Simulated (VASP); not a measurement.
System: MgO₂, space group Pa-3 (No. 205), 12 atoms in the cell.

```
Mg O
1.0
     4.82861    0.00000    0.00000
     0.00000    4.82861    0.00000
     0.00000    0.00000    4.82861
Mg O
4 8
Direct
  0.00000 0.00000 0.00000
  0.50000 0.00000 0.50000
  0.50000 0.50000 0.00000
  0.00000 0.50000 0.50000
  0.58942 0.91058 0.08942
  0.91058 0.08942 0.58942
  0.08942 0.58942 0.91058
  0.41058 0.41058 0.41058
  0.58942 0.58942 0.58942
  0.91058 0.41058 0.08942
  0.08942 0.91058 0.41058
  0.41058 0.08942 0.91058
```

Computed with VASP: BLYP, VASP PAW PBE potentials, release 64 (Mg, O), no spin polarisation, no spin-orbit coupling, 6×6×6 k mesh, 520 eV cutoff, Fermi-Dirac smearing of 0.05 eV.

What does the calculation give for the electronic structure? The path is Γ–X–M–Γ–R–X|M–R.

The material is gapped. The gap along this path is 4.04 eV and indirect, from the valence-band top at Γ to the conduction-band bottom between Γ and R; the smallest direct gap is 4.16 eV, between Γ and X. At X the lowest conduction band lies only 0.07 eV higher. Two bands meet at the valence-band top at Γ: it is doubly degenerate (spin aside). The top valence band spans 0.5 eV and the lowest conduction band 0.6 eV. The direct gaps are 5.12 eV at R, 4.78 eV at M and 4.23 eV at X.

The PAW data sets were made with another functional. LDA, GGA and most meta-GGA functionals understate gaps. The cell is at 9 GPa in this functional. The cell is a database's computed one.

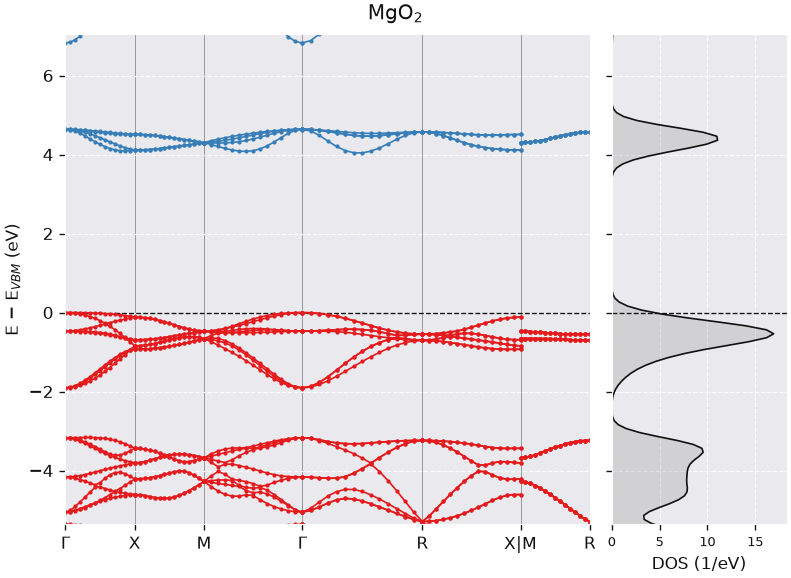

Band structure and density of states. Energies are counted from the top of the valence band. The DOS curve is built from the levels of the k mesh with Gaussians 0.55 eV wide, which also blur the band edges; ripples of that width can come from the mesh.

Cost: the BLYP band structure behind this (12 atoms in its input) took 6.7 min of wall time on one MPI rank of AMD EPYC 7R43 (Zen 3). The command was `mpirun -np 1 vasp_std > vasp.out`. The host was shared with other jobs.
